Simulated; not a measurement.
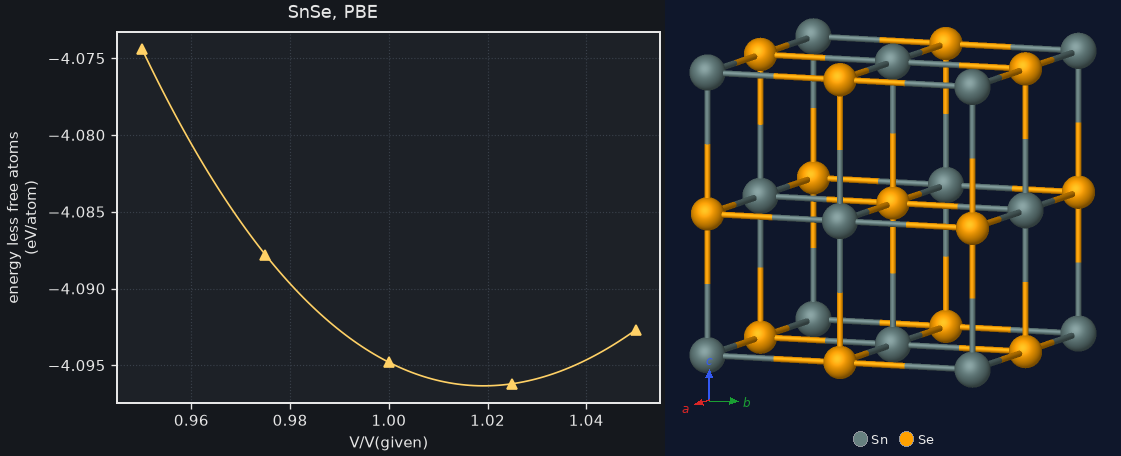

The figure shows the energy less free atoms against V/V(given) for SnSe, space group Fm-3m (No. 225). The conventional cell is drawn beside the plot.

The given structure:
```cif
data_structure
_symmetry_space_group_name_H-M 'P 1'
_symmetry_Int_Tables_number 1
_cell_length_a 4.2568
_cell_length_b 4.2568
_cell_length_c 4.2568
_cell_angle_alpha 60.000
_cell_angle_beta 60.000
_cell_angle_gamma 60.000
_cell_volume 54.54
loop_
_atom_site_label
_atom_site_type_symbol
_atom_site_fract_x
_atom_site_fract_y
_atom_site_fract_z
_atom_site_occupancy
Sn1 Sn 0.00000 0.00000 0.00000 1
Se1 Se 0.50000 0.50000 0.50000 1
```

How it was computed, with an electronic-structure code: periodic Kohn-Sham DFT of a crystal at fixed atoms, scaled to the stated factor times the given cell; pressure positive in compression, energy less spherical unpolarised free atoms. Level: PBE.

- method: all-electron LAPW
- relativity: scalar
- k mesh: 7×7×7
- occupations: Fermi–Dirac
- smearing width: 0.01 eV
- basis error target: 0.5 (meV/atom)
- nucleus: Gaussian

V(given) is 27.27 Å³/atom.

From this curve and the settings, what does the calculation give for the pressure at the same points?

The pressure falls from 3.975 GPa at V/V(given) 0.950 to −1.354 GPa at 1.050, and changes sign near 1.020.

| V/V(given) | pressure (GPa) |
| --- | --- |
| 0.950 | 3.975 |
| 0.975 | 2.371 |
| 1.000 | 0.964 |
| 1.025 | −0.271 |
| 1.050 | −1.354 |

Cost: 5 timed runs behind this (inputs of 2 atoms) needed 2.5 to 4.8 s of wall time each (median 2.5 s), on one thread (processor not recorded). The program was a development build.
